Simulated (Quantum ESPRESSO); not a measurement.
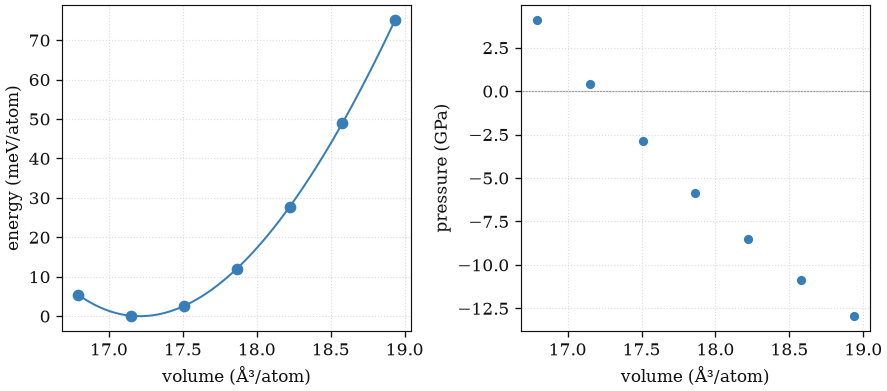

The picture above shows the energy and pressure against volume for MoS₂, space group P6_3/mmc (No. 194).

Cell as given: a = 3.169 Å, b = 3.169 Å, c = 12.324 Å, α = 90.00°, β = 90.00°, γ = 120.00°; 6 atoms.

Calculation (Quantum ESPRESSO 7.5): plane-wave DFT, no spin polarisation; energies at scaled volumes of the given cell, shape and fractions fixed, counted from the fit's minimum, third-order Birch-Murnaghan fit. Level: LDA.

k mesh 10×10×3; occupations Fermi–Dirac; smearing width 0.05 eV; potentials GBRV 1.5 LDA; wave cutoff 612.3 eV; density cutoff 4898 eV.

The numbers behind the figure:

```tsv
volume (Å³/atom)	energy (meV/atom)	pressure (GPa)
16.79	5.45	4.11
17.15	0.12	0.41
17.51	2.56	-2.89
17.86	12.01	-5.84
18.22	27.70	-8.49
18.58	48.94	-10.85
18.94	75.18	-12.95
```

Keep in mind: the atomic fractions, and in a volume scan the shape, are frozen while scaling, which makes layered, chain and framework solids too stiff.

The LDA equation of state behind this (6 atoms in its input) needed 5.7 min on 2 MPI ranks of Arm Neoverse V1. Launch command: `OMP_NUM_THREADS=1 mpirun -n 2 pw.x -nk 2 -in pw.in > pw.out`. The host was shared, so the time is rough.
